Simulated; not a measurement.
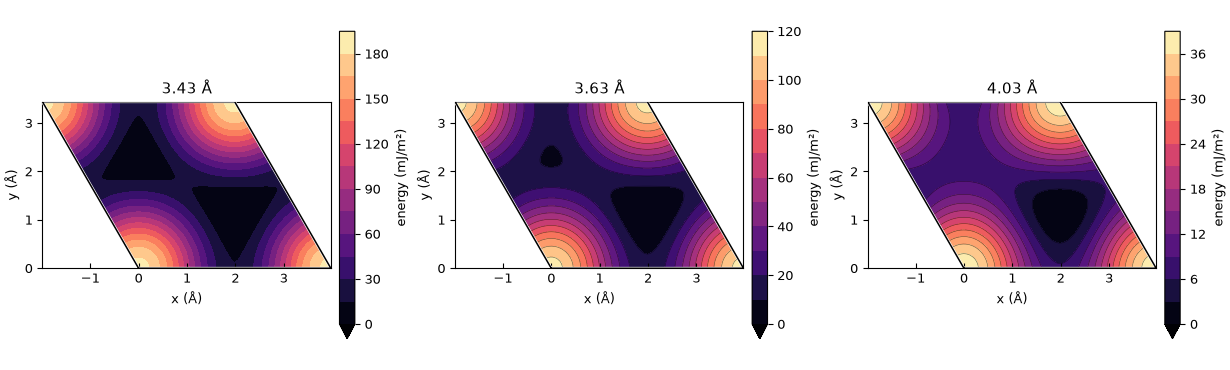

Three maps of one series, each from its own lowest grid point and on its own colour scale; the layer distance changes from map to map. A bilayer of two Te₂Pt sheets (1T type) (6 atoms in the cell). The upper layer of a bilayer is slid over the lower one; relaxed at each slide: nothing; the origin of the map has Te4 above Te3. Places are given modulo a cell vector. The map is drawn in real space over the plane of the slide. The grid has 6 × 6 points. Energies: mJ/m², counted from the lowest grid point. At a held distance the lowest stacking need not be the one that binds best once the distance relaxes. Method: DFT PBE+D3(BJ), scalar-relativistic, plane waves, PAW. Settings: cutoff 420 eV, k-mesh 9×9×1, gaussian smearing 0.05 eV, no spin polarisation.

In the figure: filled contours, the outline of one cell of the plane. Between grid points the surface is interpolated.

The span runs from the lowest to the highest grid point.

| layer distance | lowest grid point | span (mJ/m²) |
| --- | --- | --- |
| 3.43 Å | Te above Pt of a deeper plane, the Pt behind them above Te | 185 |
| 3.63 Å | Te above Pt of a deeper plane, the Pt behind them above Te | 114 |
| 4.03 Å | Te above Pt of a deeper plane, the Pt behind them above Te | 38 |

Q: One more map of the series was computed, for the layer distance 3.98 Å. What do you expect for it?

A: A straight line of ln(span) against the layer distance through the 3 maps has the slope −2.7 per Å (a decay length of 0.38 Å) and gives 43.6 mJ/m² at 3.98 Å. The computed span is 43.7 mJ/m², above the fit by 0 %. The lowest grid point is Te above Pt of a deeper plane, the Pt behind them above Te, as for 3.43 Å, 3.63 Å and 4.03 Å.

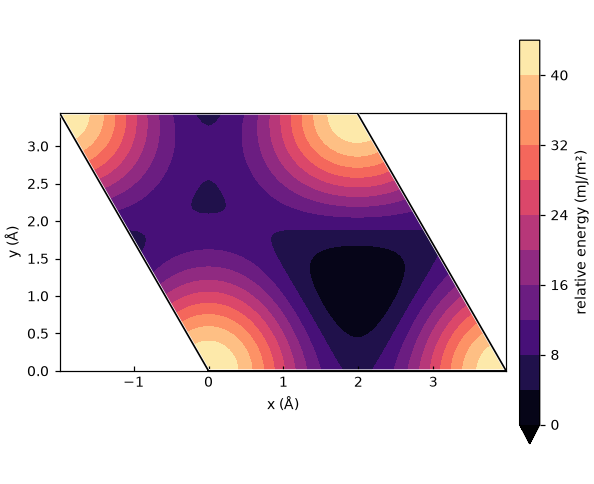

The map for 3.98 Å.

PAW datasets: the set soft_1.

Time and hardware: 4 timed runs behind this (inputs of 6 atoms) took 9 to 12 min of wall time each, on 1 to 2 threads of various Arm Neoverse and Intel Xeon processors. Launch command of the longest: `dft run input.yaml --threads 1 --pin off --max-ram 3072MiB --backend cpu --events-out ev --progress --plain --runs-dir out`. The hosts were shared, so the times are rough. The program was a development build.
